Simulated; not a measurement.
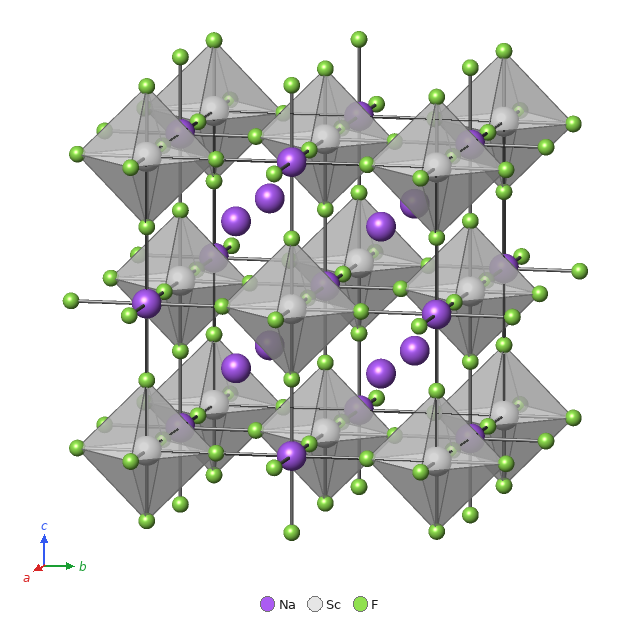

Structure drawing (polyhedral), viewed slightly off an axis. The conventional unit cell is drawn as a box. Some atoms of the next cells are drawn as well. Cell: a = 8.431 Å, b = 8.431 Å, c = 8.431 Å, α = 90.00°, β = 90.00°, γ = 90.00°.

What can be read from this drawing?

Composition: Na₃ScF₆. The space group is Fm-3m (No. 225); the lattice is face-centred cubic. Counting shared atoms by their share gives 12 Na, 4 Sc, 24 F, or 40 atoms. The polyhedra are ScF6 octahedra; they share no atoms with one another. Around each Sc lie six F in an octahedral arrangement at about 2.0 Å. The coordination shell of F holds one Na and one Sc in a nearly linear arrangement (about 2.2 Å to Na, 2.0 Å to Sc). Na takes two kinds of site: 8c with no bonds drawn; 4b with six F in an octahedral arrangement at about 2.2 Å. With all bonds counted the structure is a three-dimensional framework. Leaving out the bonds to Na, what remains is separate ScF6 groups.

Starting structure: a structure listed in the Materials Project. Earlier steps of the study, as a rule a relaxation of our own, may have changed the cell and positions, so they can lie some per cent off the listed ones. A calculation with the program used it as input.

Timing: the r2SCAN single point behind this (10 atoms in its input) took 12 s (wall time) on one thread of virtual AMD Turin (Zen 5), with a peak memory of 0.84 GiB. The command was `dft run input.yaml --threads 1 --pin off --max-ram 2560MiB --backend cpu --events-out ev --progress --plain --runs-dir out`. The host was shared with other jobs. The program was a development build.
